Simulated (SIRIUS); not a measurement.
## A series of single points on LaP

System: LaP (Fm-3m, 2 atoms in the cell).
Method: Kohn-Sham DFT of a periodic cell, PBEsol, dojo-sr-pbesol-0.4.1-standard, no spin polarisation (SIRIUS 7.10.0).

The 7 runs differ only in the geometry, by an even scaling of the cell at fixed fractional positions. The structure derives from an entry of the Crystallography Open Database.

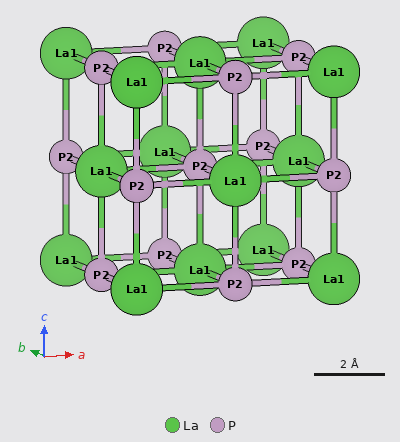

Figure 1. The structure of run 4 (ball-and-stick view of the cell 4 times as large as that of the calculation, set on its symmetry axes, seen slightly off an axis; atoms are numbered from 1 in the order of the input).

**Input of run 4**
```
{
  "control": {
    "processing_unit": "cpu",
    "verbosity": 2,
    "num_bands_to_print": 15,
    "print_forces": true,
    "print_stress": true
  },
  "parameters": {
    "electronic_structure_method": "pseudopotential",
    "xc_functionals": ["XC_GGA_X_PBE_SOL", "XC_GGA_C_PBE_SOL"],
    "gk_cutoff": 10.5,
    "pw_cutoff": 21.0,
    "ngridk": [8, 8, 8],
    "shiftk": [0, 0, 0],
    "smearing": "fermi_dirac",
    "smearing_width": 0.0018374661,
    "num_bands": 15,
    "num_mag_dims": 0,
    "num_dft_iter": 100,
    "energy_tol": 1e-08,
    "density_tol": 1e-06
  },
  "iterative_solver": {
    "type": "davidson",
    "min_tolerance": 1e-09,
    "tolerance_scale": [0.1, 0.25]
  },
  "mixer": {
    "type": "anderson",
    "beta": 0.7,
    "max_history": 8
  },
  "settings": {
    "tol_ne": 1e-10,
    "pseudo_grid_cutoff": 6.5
  },
  "unit_cell": {
    "lattice_vectors": [
      [0.0, 0.707106781187, 0.707106781187],
      [0.707106781187, 0.0, 0.707106781187],
      [0.707106781187, 0.707106781187, 0.0]
    ],
    "lattice_vectors_scale": 8.0508348978,
    "atom_coordinate_units": "lattice",
    "atom_types": ["La", "P"],
    "atom_files": {
      "La": "La.json",
      "P": "P.json"
    },
    "atoms": {
      "La": [
        [0.0, 0.0, 0.0]
      ],
      "P": [
        [0.5, 0.5, 0.5]
      ]
    }
  }
}
```

Command:
```bash
upf_to_json La.upf
upf_to_json P.upf
OMP_NUM_THREADS=1 sirius.scf --input=sirius.json --output=out.json --task=0
```

Lattice vectors (Å) and fractional positions of run 4:
```
   0.000000    3.012500    3.012500
   3.012500    0.000000    3.012500
   3.012500    3.012500    0.000000
La  0.000000  0.000000  0.000000
P   0.500000  0.500000  0.500000
```

Run 2 has the same physical settings and fractional positions; its lattice vectors (Å) are:
```
   0.000000    2.971786    2.971786
   2.971786    0.000000    2.971786
   2.971786    2.971786    0.000000
```

**Results, with one run withheld**

```csv
run,volume per atom (Å³),"free energy per atom, from the lowest run given (meV)",pressure (GPa)
1,25.699,9.01,3.08
2,26.245,?,?
3,26.792,0.00,−0.33
4,27.339,3.67,−1.80
5,27.886,12.12,−3.14
6,28.432,24.91,−4.34
7,28.979,41.62,−5.44
```

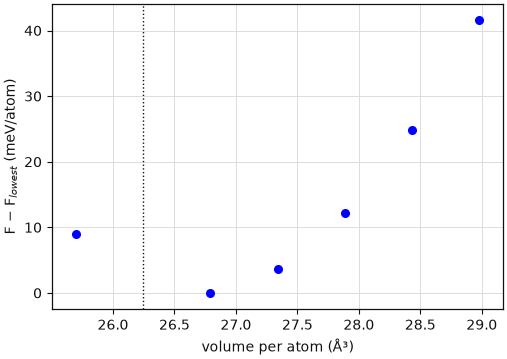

Figure 2. Free energy per atom of the runs given; the dotted line marks run 2.

Estimate the energy of run 2 from the others.

A cubic polynomial in V^(−2/3) (the Birch–Murnaghan form), fitted to the 6 runs given, misses them by at most 0.01 meV per atom. With x = V^(−2/3) − 0.10980 Å⁻², it reads F = 5.4802 − 5082.5 x + 1.155e+06 x² − 1.0113e+06 x³ (meV per atom). At run 2 it gives 1.60 meV per atom, and the run itself gives 1.60. The slope of the fit gives a pressure −dF/dV of 1.29 GPa there, and the run prints 1.29 GPa. The fit has its minimum at 26.677 Å³ per atom, where V d²F/dV² gives 76.9 GPa: the bulk modulus at this level, since symmetry fixes the shape and the positions.

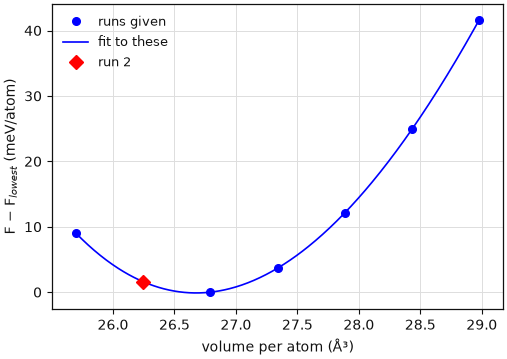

Figure 3. The fit and the withheld run.

**Some lines of the output (run 2)**
```
[...]
[find] Total energy                   :     -42.14826306 (Ha),     -84.29652611 (Ry)
[find] Free energy (E-TS)             :     -42.14838684 (Ha),     -84.29677369 (Ry)
[find] Efermi                         :       0.34706766
[find] Total energy                   :     -42.14826302 (Ha),     -84.29652604 (Ry)
[find] Free energy (E-TS)             :     -42.14838685 (Ha),     -84.29677369 (Ry)
[find] Efermi                         :       0.34707492
[find] Total energy                   :     -42.14826298 (Ha),     -84.29652597 (Ry)
[find] Free energy (E-TS)             :     -42.14838686 (Ha),     -84.29677371 (Ry)
[find] Efermi                         :       0.34708239
[find] Efermi                         :       0.34708054
[find] Total energy                   :     -42.14826302 (Ha),     -84.29652603 (Ry)
[find] Free energy (E-TS)             :     -42.14838685 (Ha),     -84.29677371 (Ry)
[find] Efermi                         :       0.34707672
[find] Efermi                         :       0.34707640
```

Run times: 7 timed runs behind this (PBEsol single point; inputs of 2 atoms) took 2.5 to 3.6 min of wall time each (median 2.8 min), on one thread of Arm Neoverse V1. The hosts were shared with other jobs.
